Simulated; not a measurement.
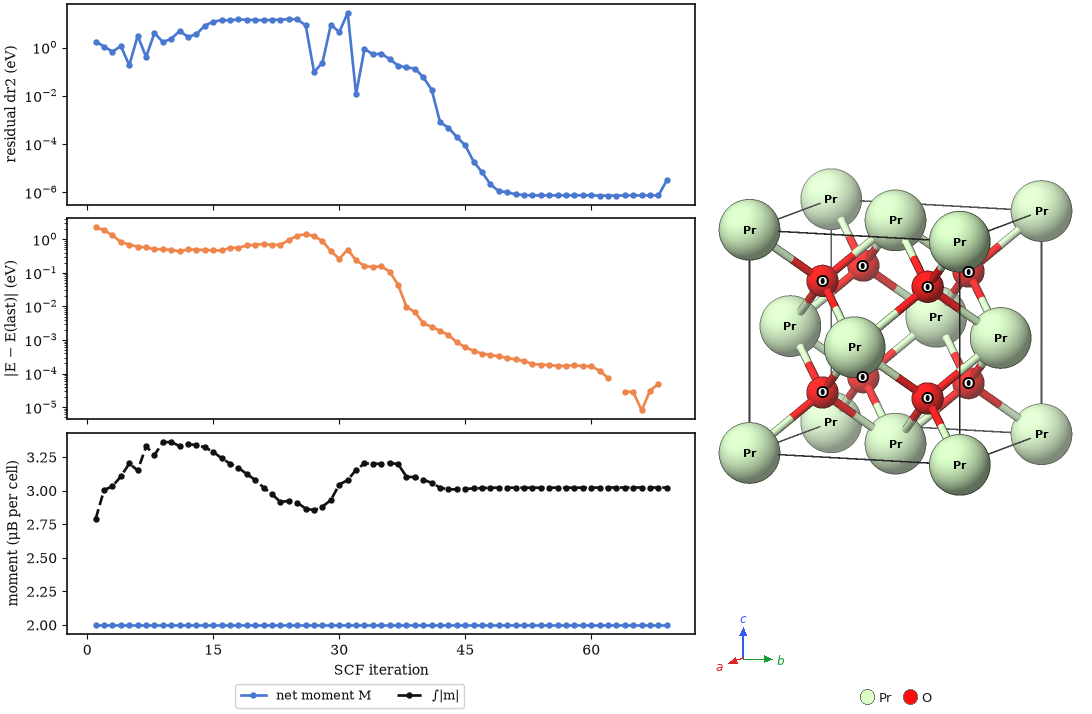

Beside the plot: the structure in its conventional cell.

The plot shows the SCF iterations of a calculation: density residual dr2, distance of the Harris–Foulkes energy from its last value, magnetic moments. Energy differences below 3 × 10⁻⁶ eV aren't drawn. dr2 is the charge part; the magnetisation has a residual of its own.

The run: PrO2 (Fm-3m, 6 atoms in the cell), by DFT, r2SCAN, PAW, plane waves, scalar-relativistic; cutoff 500 eV, 3×6×6 k-mesh, Gaussian smearing of 0.02 eV, collinear spins.
Setting under test: the moments of the best typed start, symmetry off, no search for lower states.

Question: Was self-consistency reached?

Answer: It was still iterating, at step 69, when the time limit ended it. After 5 sharp jumps up on the way, the residual stalls around 8 × 10⁻⁷ from about step 49 on. After iteration 68 the program gave up density mixing and went on by direct minimisation of the free energy. The program keeps the magnetisation out of the quasi-Newton mixer until iteration 30 and then restarts the mixer with it.

Question: Read the residual at the first and at the last step drawn.

Answer: It starts near 2 and ends near 3 × 10⁻⁶ eV.

Question: What happens to the magnetisation?

Answer: The net moment stays at 2.0 μB per cell, though in an unconverged run this needn't be final.

The run behind this (6 atoms in its input) was stopped at its time limit after 7.6 min of wall time on 2 threads (processor not recorded). The program was a development build.
